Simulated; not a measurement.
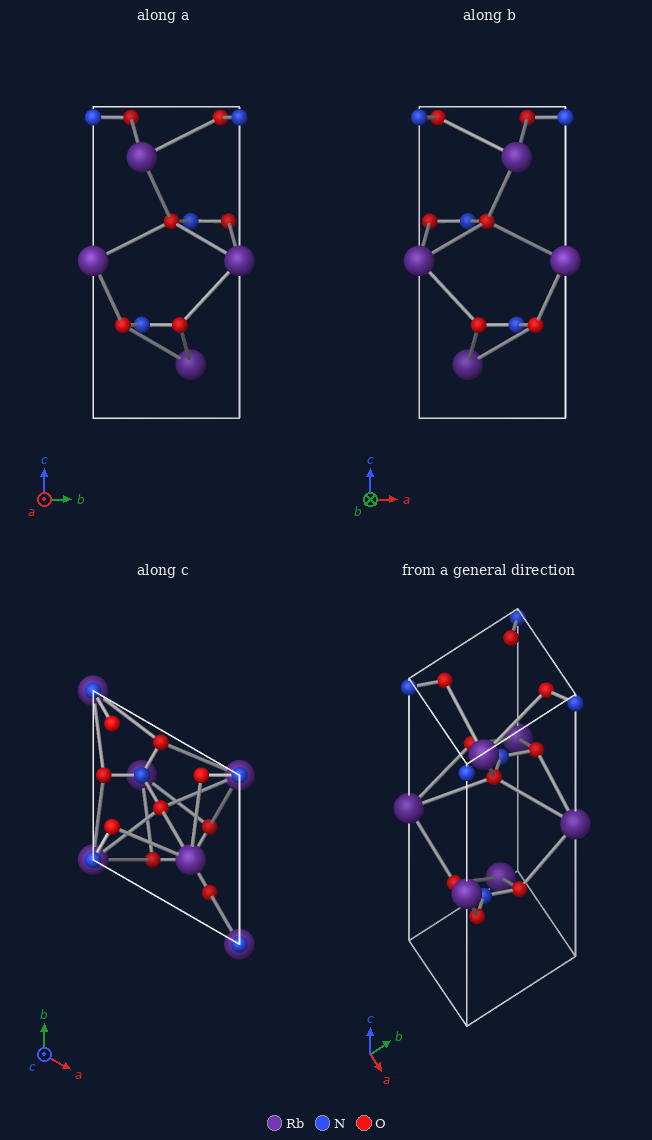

Shown here is a ball-and-stick view of the crystal, taken along the a axis, along the b axis, along the c axis and from a general direction. The conventional unit cell is drawn as a box.

Pairs joined by sticks: N–O up to 1.59 Å, O–Rb up to 3.68 Å (cut-off distances).

Question: Read off the composition.

Answer: RbNO₃. The cell holds 3 Rb, 3 N, 9 O, counting shared atoms by their share.

Question: State the lattice type.

Answer: Rhombohedral (trigonal R) lattice; the crystal system is trigonal.

Question: Determine the space group.

Answer: R3m (No. 160), with Rb on 3a, N on 3a and O on 9b.

Source of the structure: a structure listed in the Materials Project. Earlier steps of the study may have refined or changed the cell and positions. A calculation with the program used it as input.

At this level of theory the cell isn't at rest (force components up to 0.9 eV/Å), so its distances can differ from those at equilibrium, the more so the softer the solid.

Run time: the r2SCAN single point behind this (5 atoms in its input) needed 15 s on one thread of Arm Neoverse V2, with a peak memory of 0.57 GiB. The host was shared with other jobs. The program was a development build.
